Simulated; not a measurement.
A series of calculations on Si2Mo

## 1. A change

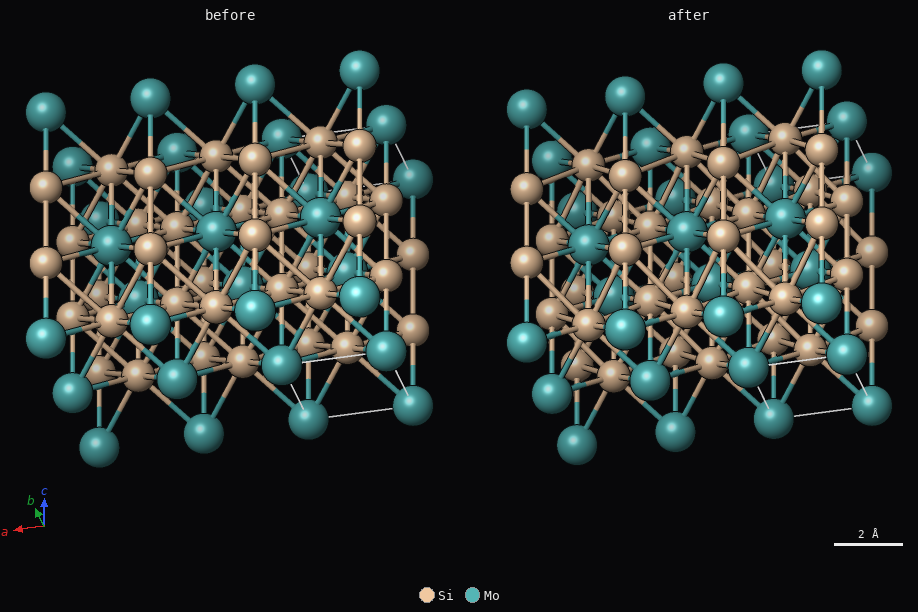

Left: a symmetric starting cell of Si2Mo. Right: the same structure after one change, at the same scale. The picture is a ball-and-stick view of the conventional cell (2 times the calculation's cell), repeated 3 × 2 × 1 with one cell outlined, seen from a free direction. Lengths and directions refer to the drawn axes.

Theory: DFT PBEsol, scalar-relativistic, plane waves, PAW. Settings: plane-wave cutoff 420 eV; k-point mesh 18 × 18 × 18; occupations gaussian; smearing width 0.1 eV; no spin polarisation.

Q: What distinguishes the right structure from the left one?

A: The cell is strained by +3.0 % along c and −6.0 % across it (volume −8.9 %) and the Si atoms are displaced by 0.08 Å relative to the cell. No relaxation follows. The starting cell wasn't computed here and needn't be at equilibrium, so the pressure needn't be due to the change alone.

Q: How do the computed properties respond?

A: Some distances before and after: Mo–Si 2.616 → 2.481 to 2.773 Å, Si–Si 2.626 → 2.554 Å, Si–Si 2.612 → 2.601 Å. The space group stays I4/mmm (No. 139). The pressure is 24.1 GPa (not all of it need come from the change, since the unchanged cell can be under pressure at this level too). The principal stresses (compression positive) are 1.1 GPa along c and 35.6 GPa across it. The largest forces, 1.3 eV/Å, act on 2 Si atoms of the calculation's cell. The forces point straight back along the displacements (cosine −1.00).

## 2. Distortion

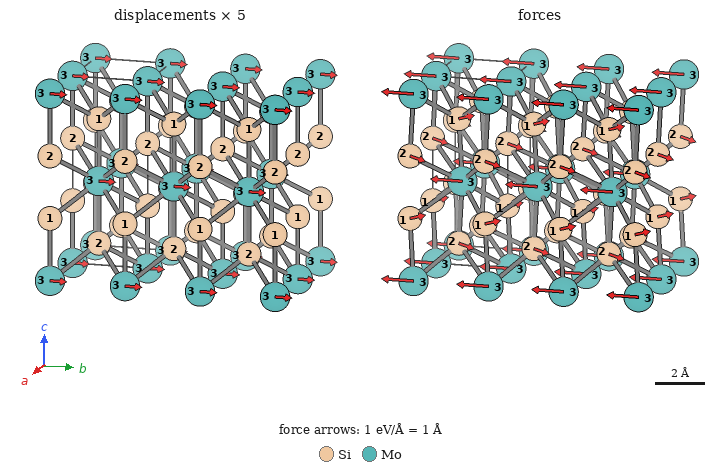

Left: a symmetric starting cell of Si₂Mo, with red arrows for the displacements applied to it. Right: the displaced structure with the computed forces. A ball-and-stick model of the conventional cell (2 times the calculation's cell), repeated 2 × 3 × 1 with one cell outlined, seen slightly off an axis. Lengths and directions refer to the drawn axes.

The calculation used DFT PBEsol, scalar-relativistic, plane waves, PAW. (plane-wave cutoff 420 eV; k-point mesh 16 × 16 × 16; occupations gaussian; smearing width 0.1 eV; no spin polarisation)

Where do the forces point?

Answer. A single atom, Mo3, is moved by 0.15 Å along +b. No relaxation follows. The starting cell wasn't computed here and needn't be at equilibrium, so the pressure needn't be due to the change alone. The pressure is −1.2 GPa (not all of it need come from the change, since the unchanged cell can be under pressure at this level too). The principal stresses (compression positive) are −1.1 GPa along b, −2.5 GPa along c, none along the third axis. The largest force is 1.4 eV/Å, on Mo3, along −b. The forces mostly point back along the displacements (cosine −0.81). Near-neighbour distances before and after: Mo–Si 2.616 → 2.527 to 2.710 Å. The space group (tolerance 0.01 Å) goes from I4/mmm (No. 139) to Imm2 (No. 44).

## 3. Distortion

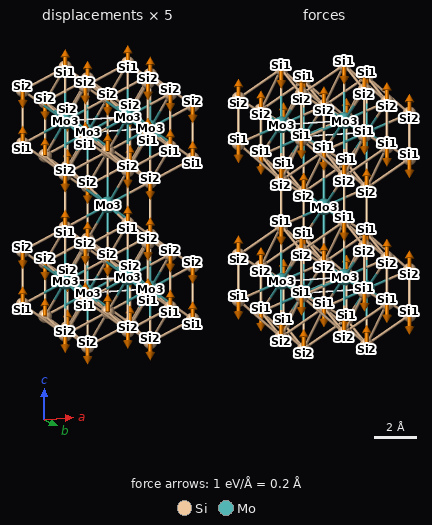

Left: a symmetric starting cell of Si$_{2}$Mo, with orange arrows for the displacements applied to it (without the part that the change of the cell carries along). Right: the displaced structure with the computed forces. Besides, the cell is strained by −2.5 % along c and +0.5 % across it (volume −1.4 %). The picture is a ball-and-stick view of the conventional cell (2 times the calculation's cell), seen from a free direction. Lengths and directions refer to the drawn axes.

Method: DFT PBEsol, scalar-relativistic, plane waves, PAW. Set-up: plane-wave cutoff 420 eV; k-point mesh 18 × 18 × 18; occupations gaussian; smearing width 0.1 eV; no spin polarisation.

Describe the distortion and the response.

Answer. The Si atoms are displaced by 0.18 Å relative to the cell: Si1 0.18 Å along +c. No relaxation follows. The starting cell wasn't computed here and needn't be at equilibrium, so the pressure needn't be due to the change alone. The pressure is 10.5 GPa (not all of it need come from the change, since the unchanged cell can be under pressure at this level too). The principal stresses (compression positive) are 27.5 GPa along c and 2.0 GPa across it. The largest forces, 4.9 eV/Å, act on Si1 and Si2; on Si1 it points along −c. The forces point straight back along the displacements (cosine −1.00). Some distances before and after: Si–Si 2.626 → 2.203 Å, Si–Si 2.612 → 2.800 Å, Mo–Si 2.616 → 2.528 to 2.733 Å. The space group stays I4/mmm (No. 139).

Run times: 3 timed runs behind this (PBEsol single point; inputs of 3 atoms) took 27 to 99 s of wall time each, on one thread (processor not recorded). Launch command: `dft run input.yaml --threads 1 --pin off --max-ram 1331MiB --backend cpu --events-out ev --progress --plain --runs-dir out`. The program was a development build.
